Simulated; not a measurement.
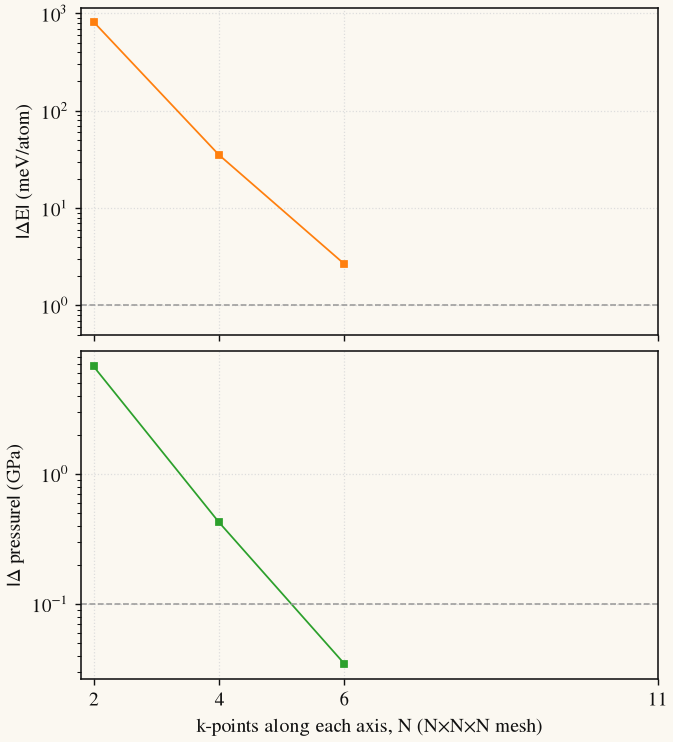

One cell, run at 4 values of the k-point mesh.
System: MgSe (Fm-3m, 2 atoms in the cell).
Method: DFT, PBE, PAW with the program's default frozen-core files, scalar-relativistic; cutoff 420 eV, Fermi–Dirac smearing of 0.02 eV.
ΔE is the free energy less its value at the densest setting, 11×11×11.
Dashed lines or grey bands mark the tolerance: 1 meV/atom and 0.1 GPa.

Question: What is enough for the free energy to 1 meV/atom?

Answer: The free energy at the last setting but one, 6×6×6, is still more than 1 meV/atom from the densest setting's value, so the scan doesn't show it converged. It is off by 820 meV/atom at 2×2×2, 35 meV/atom at 4×4×4 and 2.7 meV/atom at 6×6×6 (always above it).

Question: And the pressure, to 0.1 GPa?

Answer: The pressure is within 0.1 GPa of the densest setting's value from 6×6×6 on. It is off by 6.7 GPa at 2×2×2 and 0.42 GPa at 4×4×4 (always above it).

Time and hardware: 4 timed runs behind this (inputs of 2 atoms) took 1.5 to 2.8 s of wall time each, on one thread (processor not recorded). The program was a development build.
